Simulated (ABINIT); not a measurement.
## Geometry relaxation, with input and output: NaTiO2 (part 1 of 4)

System: NaTiO2 (4 atoms in the cell).
Method: Kohn-Sham DFT of a periodic cell, LDA, JTH PAW LDA v2.0, no spin polarisation (ABINIT 10.8.3).

The structure derives from a Materials Project entry.

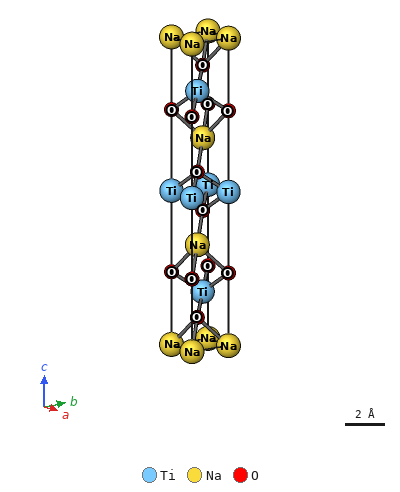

Fig. 1: The starting structure (ball-and-stick view of the cell 3 times as large as that of the calculation, set on its symmetry axes, seen slightly off an axis). An atom can appear more than once, as a periodic image. Near neighbours in the periodic cell (some may lie outside the picture): Ti has 6 O at 2.07 Å; Na has 6 O at 2.35 Å; O has 3 Na at 2.35 Å and 3 Ti at 2.07 Å.

## Input
```
# Pseudopotentials
pp_dirpath "./"
pseudos "Ti.LDA_PW-JTH.xml, Na.LDA_PW-JTH.xml, O.LDA_PW-JTH.xml"

# Structure
acell 3*1.0
rprim
     2.8470452222     1.6437423254    10.2027173101
    -2.8470452222     1.6437423254    10.2027173101
     0.0000000000    -3.2874846508    10.2027173101
ntypat 3
znucl 22 11 8
natom 4
typat 1 2 3 3
xred
     0.5000000000     0.5000000000     0.5000000000
     0.0000000000     0.0000000000     0.0000000000
     0.2361963900     0.2361963900     0.2361963900
     0.7638036100     0.7638036100     0.7638036100
chkprim 0
chksymtnons 0
tolsym 1.0e-6

# Plane-wave basis
ecut 40.0
pawecutdg 62.0
pawovlp -1

# k points
kptopt 1
ngkpt 5 5 5
nshiftk 1
shiftk 0.0 0.0 0.0

# Exchange and correlation
ixc 7

# Bands and occupations
nband 21
occopt 3
tsmear 0.05 eV

# SCF cycle
nstep 100
tolvrs 1.0e-9

# Output
iomode 3
prtwf 0
prtden 0
prteig 0
prtebands 0
enunit 2

# Relaxation
ionmov 2
ntime 60
tolmxf 0.0001
optcell 2
dilatmx 1.08
ecutsm 0.5
```

Command:
```bash
abinit run.abi > log 2>&1
```

## Output
```
.Version 10.8.3 of ABINIT
 Symmetries : space group R-3 m (#166); Bravais hR (rhombohedral)
================================================================================
 Values of the parameters that define the memory need of the present run
     intxc =       0    ionmov =       2      iscf =      17    lmnmax =      18
     lnmax =       6     mgfft =      72  mpssoang =       3    mqgrid =    3001
     natom =       4  nloc_mem =       2    nspden =       1   nspinor =       1
    nsppol =       1      nsym =      12    n1xccc =       1    ntypat =       3
    occopt =       3   xclevel =       1
       mpw =        4381          nfft =      373248          nkpt =          19
 PAW method is used; the additional fine FFT grid is defined by:
   mgfftf=        90    nfftf =    729000
================================================================================
================================================================================

--------------------------------------------------------------------------------
------------- Echo of variables that govern the present computation ------------
--------------------------------------------------------------------------------
 -outvars: echo values of preprocessed input variables --------
            acell      1.0000000000E+00  1.0000000000E+00  1.0000000000E+00 Bohr
              amu      4.78800000E+01  2.29897680E+01  1.59994000E+01
          chkprim           0
      chksymtnons           0
          dilatmx      1.08000000E+00
             ecut      4.00000000E+01 Hartree
           ecutsm      5.00000000E-01 Hartree
           enunit           2
           ionmov           2
              ixc           7
         kptrlatt        5    0    0      0    5    0      0    0    5
          kptrlen      2.84704522E+01
            natom           4
            nband          21
            ngfft          72      72      72
          ngfftdg          90      90      90
             nkpt          19
            nstep         100
             nsym          12
            ntime          60
           ntypat           3
           occopt           3
          optcell           2
        pawecutdg      6.20000000E+01 Hartree
          pawovlp     -1.0000000000E+00
           prtden           0
        prtebands           0
           prteig           0
            prtwf           0
            rprim      2.8470452222E+00  1.6437423254E+00  1.0202717310E+01
                      -2.8470452222E+00  1.6437423254E+00  1.0202717310E+01
                       0.0000000000E+00 -3.2874846508E+00  1.0202717310E+01
          spgroup         166
           tolmxf      1.00000000E-04
           tolsym      1.00000000E-06
           tolvrs      1.00000000E-09
           tsmear      1.83746611E-03 Hartree
            typat      1  2  3  3
           useylm           1
           xangst      3.3868318883E-17 -2.0930306652E-17  8.0985682292E+00
                       0.0000000000E+00  0.0000000000E+00  0.0000000000E+00
                       4.6179763681E-17  4.2655959690E-17  3.8257051598E+00
                      -2.3832716866E-16  6.0339384003E-17  1.2371431299E+01
            xcart      6.4001847033E-17 -3.9552547304E-17  1.5304075965E+01
                       0.0000000000E+00  0.0000000000E+00  0.0000000000E+00
                       8.7267105916E-17  8.0608081452E-17  7.2295349905E+00
                      -4.5037307713E-16  1.1402491037E-16  2.3378616940E+01
             xred      5.0000000000E-01  5.0000000000E-01  5.0000000000E-01
                       0.0000000000E+00  0.0000000000E+00  0.0000000000E+00
                       2.3619639000E-01  2.3619639000E-01  2.3619639000E-01
                       7.6380361000E-01  7.6380361000E-01  7.6380361000E-01
            znucl       22.00000   11.00000    8.00000

================================================================================

 chkinp: Checking input parameters for consistency.

================================================================================
== DATASET  1 ==================================================================

--- !DatasetInfo
iteration_state: {dtset: 1, }
dimensions: {natom: 4, nkpt: 19, mband: 21, nsppol: 1, nspinor: 1, nspden: 1, mpw: 4381, }
cutoff_energies: {ecut:  40.0, pawecutdg:  62.0, }
electrons: {nelect:   3.30000000E+01, charge:   0.00000000E+00, occopt:   3.00000000E+00, tsmear:   1.83746611E-03, }
meta: {optdriver: 0, ionmov: 2, optcell: 2, iscf: 17, paral_kgb: 0, }
...

 Exchange-correlation functional for the present dataset will be:
  LDA: Perdew-Wang 92 LSD fit to Ceperley-Alder data - ixc=7
  J.P.Perdew and Y.Wang, PRB 45, 13244 (1992)

 Real(R)+Recip(G) space primitive vectors, cartesian coordinates (Bohr,Bohr^-1):
 R(1)=  2.8470452  1.6437423 10.2027173  G(1)=  0.1756207  0.1013946  0.0326710
 R(2)= -2.8470452  1.6437423 10.2027173  G(2)= -0.1756207  0.1013946  0.0326710
 R(3)=  0.0000000 -3.2874847 10.2027173  G(3)=  0.0000000 -0.2027893  0.0326710
 Unit cell volume ucvol=  2.8648059E+02 bohr^3
 Angles (23,13,12)=  3.08052608E+01  3.08052608E+01  3.08052608E+01 degrees

 Coarse grid specifications (used for wave-functions):

 getcut: wavevector=  0.0000  0.0000  0.0000  ngfft=  72  72  72
         ecut(hartree)=     46.656   => boxcut(ratio)=   2.18451

 Fine grid specifications (used for densities):

 getcut: wavevector=  0.0000  0.0000  0.0000  ngfft=  90  90  90
         ecut(hartree)=     72.317   => boxcut(ratio)=   2.19361

--- Pseudopotential description ------------------------------------------------
- pspini: atom type   1  psp file is ./Ti.LDA_PW-JTH.xml
 Pseudopotential format is: paw10
 basis_size (lnmax)=  6 (lmn_size= 18), orbitals=   0   0   1   1   2   2
 Spheres core radius: rc_sph= 2.30802695
 Shapefunction is BESSEL type: shapef(r,l)=aa(1,l)*jl(q(1,l)*r)+aa(2,l)*jl(q(2,l)*r)
 Radius for shape functions =  2.01037111
 Compensation charge density is not taken into account in XC energy/potential

- pspini: atom type   2  psp file is ./Na.LDA_PW-JTH.xml
 Pseudopotential format is: paw10
 basis_size (lnmax)=  4 (lmn_size=  8), orbitals=   0   0   1   1
 Spheres core radius: rc_sph= 1.60198715
 Shapefunction is SIN type: shapef(r)=[sin(pi*r/rshp)/(pi*r/rshp)]**2
 Radius for shape functions =  1.40530451
 Compensation charge density is not taken into account in XC energy/potential

- pspini: atom type   3  psp file is ./O.LDA_PW-JTH.xml
 Pseudopotential format is: paw10
 basis_size (lnmax)=  4 (lmn_size=  8), orbitals=   0   0   1   1
 Spheres core radius: rc_sph= 1.41465230
 Shapefunction is SIN type: shapef(r)=[sin(pi*r/rshp)/(pi*r/rshp)]**2
 Radius for shape functions =  1.20231231
 Compensation charge density is not taken into account in XC energy/potential

   1.69647795E+03                                ecore*ucvol(ha*bohr**3)
--------------------------------------------------------------------------------

================================================================================

=== [ionmov= 2] Broyden-Fletcher-Goldfarb-Shanno method (forces)
================================================================================

--- Iteration: ( 1/60) Internal Cycle: (1/1)
--------------------------------------------------------------------------------

---SELF-CONSISTENT-FIELD CONVERGENCE--------------------------------------------

--- !BeginCycle
iteration_state: {dtset: 1, itime: 1, icycle: 1, }
solver: {iscf: 17, nstep: 100, nline: 4, wfoptalg: 10, }
tolerances: {tolvrs: 1.00E-09, }
...

     iter   Etot(hartree)      deltaE(h)  residm     nres2
 ETOT  1  -136.37331911449    -1.364E+02 1.117E+01 1.018E+02
 ETOT  2  -139.72535283454    -3.352E+00 3.434E-01 1.595E+03
 ETOT  3  -139.49012134000     2.352E-01 4.304E-02 7.429E+02
 ETOT  4  -139.49983385042    -9.713E-03 6.550E-02 7.543E+02
 ETOT  5  -139.51989234679    -2.006E-02 3.273E-02 7.876E+02
 ETOT  6  -139.51656252303     3.330E-03 1.686E-02 7.663E+02
 ETOT  7  -139.41907718576     9.749E-02 1.461E-02 3.718E+02
 ETOT  8  -139.34950878687     6.957E-02 2.350E-02 2.026E+02
 ETOT  9  -139.33359952884     1.591E-02 3.368E-03 1.331E+02
 ETOT 10  -139.31495851626     1.864E-02 3.617E-02 9.391E+01
 ETOT 11  -139.29832548624     1.663E-02 3.193E-02 4.192E+01
 ETOT 12  -139.28734098284     1.098E-02 7.138E-02 4.051E-01
 ETOT 13  -139.28751129814    -1.703E-04 2.248E-02 1.557E-01
 ETOT 14  -139.28749041954     2.088E-05 6.122E-03 1.590E-02
 ETOT 15  -139.28748900599     1.414E-06 2.010E-02 2.753E-03
 ETOT 16  -139.28748884148     1.645E-07 4.752E-03 6.986E-04
 ETOT 17  -139.28748893363    -9.215E-08 5.035E-03 2.062E-04
 ETOT 18  -139.28748893956    -5.932E-09 1.013E-03 9.927E-06
 ETOT 19  -139.28748894774    -8.178E-09 1.169E-03 3.286E-06
 ETOT 20  -139.28748894808    -3.417E-10 4.341E-04 1.630E-07
 ETOT 21  -139.28748894802     5.744E-11 4.168E-04 9.627E-08
 ETOT 22  -139.28748894801     1.452E-11 2.236E-04 2.685E-09
 ETOT 23  -139.28748894801    -2.188E-12 2.048E-04 2.771E-09
 ETOT 24  -139.28748894801    -3.979E-13 3.573E-04 6.080E-11

 At SCF step   24       nres2   =  6.08E-11 < tolvrs=  1.00E-09 =>converged.

 Cartesian components of stress tensor (hartree/bohr^3)
  sigma(1 1)=  3.58309945E-04  sigma(3 2)=  0.00000000E+00
  sigma(2 2)=  3.58309946E-04  sigma(3 1)=  0.00000000E+00
  sigma(3 3)=  1.82568955E-04  sigma(2 1)=  0.00000000E+00

--- !ResultsGS
iteration_state: {dtset: 1, itime: 1, icycle: 1, }
comment   : Summary of ground state results
lattice_vectors:
- [  2.8470452,   1.6437423,  10.2027173, ]
- [ -2.8470452,   1.6437423,  10.2027173, ]
- [  0.0000000,  -3.2874847,  10.2027173, ]
lattice_lengths: [  10.71928,   10.71928,   10.71928, ]
lattice_angles: [ 30.805,  30.805,  30.805, ] # degrees, (23, 13, 12)
lattice_volume:   2.8648059E+02
convergence: {deltae: -3.979E-13, res2:  6.080E-11, residm:  3.573E-04, diffor: null, }
etotal    :  -1.39287489E+02
entropy   :   0.00000000E+00
fermie    :   2.45073437E-01
cartesian_stress_tensor: # hartree/bohr^3
- [  3.58309945E-04,   0.00000000E+00,   0.00000000E+00, ]
- [  0.00000000E+00,   3.58309946E-04,   0.00000000E+00, ]
- [  0.00000000E+00,   0.00000000E+00,   1.82568955E-04, ]
pressure_GPa:  -8.8183E+00
xred      :
- [  5.0000E-01,   5.0000E-01,   5.0000E-01, Ti]
- [  0.0000E+00,   0.0000E+00,   0.0000E+00, Na]
- [  2.3620E-01,   2.3620E-01,   2.3620E-01,  O]
- [  7.6380E-01,   7.6380E-01,   7.6380E-01,  O]
cartesian_forces: # hartree/bohr
- [ -0.00000000E+00,  -0.00000000E+00,  -0.00000000E+00, ]
- [ -0.00000000E+00,  -0.00000000E+00,  -0.00000000E+00, ]
- [ -3.13394862E-19,  -3.34749219E-19,  -6.52303419E-03, ]
- [  3.13394862E-19,   3.34749219E-19,   6.52303419E-03, ]
force_length_stats: {min:   0.00000000E+00, max:   6.52303419E-03, mean:   3.26151709E-03, }
...

 Integrated electronic density in atomic spheres:
 ------------------------------------------------
 Atom  Sphere_radius  Integrated_density
    1        2.30803         10.30943515
    2        1.60199          7.62965787
    3        1.41465          4.54072404
    4        1.41465          4.54072404

---OUTPUT-----------------------------------------------------------------------

 Cartesian coordinates (xcart) [bohr]
  6.40018470332571E-17 -3.95525473040337E-17  1.53040759651500E+01
  0.00000000000000E+00  0.00000000000000E+00  0.00000000000000E+00
  8.72671059158142E-17  8.06080814515528E-17  7.22953499050839E+00
 -4.50373077128621E-16  1.14024910371876E-16  2.33786169397916E+01
 Reduced coordinates (xred)
  5.00000000000000E-01  5.00000000000000E-01  5.00000000000000E-01
  0.00000000000000E+00  0.00000000000000E+00  0.00000000000000E+00
  2.36196390000000E-01  2.36196390000000E-01  2.36196390000000E-01
  7.63803610000000E-01  7.63803610000000E-01  7.63803610000000E-01
 Cartesian forces (fcart) [Ha/bohr]; max,rms= 6.52303E-03 2.66302E-03 (free atoms)
 -0.00000000000000E+00 -0.00000000000000E+00 -0.00000000000000E+00
 -0.00000000000000E+00 -0.00000000000000E+00 -0.00000000000000E+00
 -3.13394861575390E-19 -3.34749219134309E-19 -6.52303418515960E-03
  3.13394861575390E-19  3.34749219134309E-19  6.52303418515960E-03
 Gradient of E wrt nuclear positions in reduced coordinates (gred)
  0.00000000000000E+00 -0.00000000000000E+00 -0.00000000000000E+00
  0.00000000000000E+00 -0.00000000000000E+00 -0.00000000000000E+00
  6.65526737953019E-02  6.65526737953019E-02  6.65526737953019E-02
 -6.65526737953019E-02 -6.65526737953019E-02 -6.65526737953019E-02
 Scale of Primitive Cell (acell) [bohr]
  1.00000000000000E+00  1.00000000000000E+00  1.00000000000000E+00
 Real space primitive translations (rprimd) [bohr]
  2.84704522220000E+00  1.64374232540000E+00  1.02027173101000E+01
 -2.84704522220000E+00  1.64374232540000E+00  1.02027173101000E+01
  0.00000000000000E+00 -3.28748465080000E+00  1.02027173101000E+01
 Unitary Cell Volume (ucvol) [Bohr^3]=  2.86480593473584E+02
 Angles (23,13,12)= [degrees]
  3.08052608481799E+01  3.08052608481799E+01  3.08052608486220E+01
 Lengths [Bohr]
  1.07192814982804E+01  1.07192814982804E+01  1.07192814982656E+01
 Stress tensor in cartesian coordinates (strten) [Ha/bohr^3]
  3.58309944963765E-04  0.00000000000000E+00  0.00000000000000E+00
  0.00000000000000E+00  3.58309945787880E-04  0.00000000000000E+00
  0.00000000000000E+00  0.00000000000000E+00  1.82568955366991E-04
 Total energy (etotal) [Ha]= -1.39287488948009E+02

--- Iteration: ( 2/60) Internal Cycle: (1/1)
--------------------------------------------------------------------------------

---SELF-CONSISTENT-FIELD CONVERGENCE--------------------------------------------

--- !BeginCycle
iteration_state: {dtset: 1, itime: 2, icycle: 1, }
solver: {iscf: 17, nstep: 100, nline: 4, wfoptalg: 10, }
tolerances: {tolvrs: 1.00E-09, }
...
```

Cost: the LDA cell relaxation behind this (4 atoms in its input) took 23 min of wall time on one thread of Arm Neoverse V2. The host was shared with other jobs.
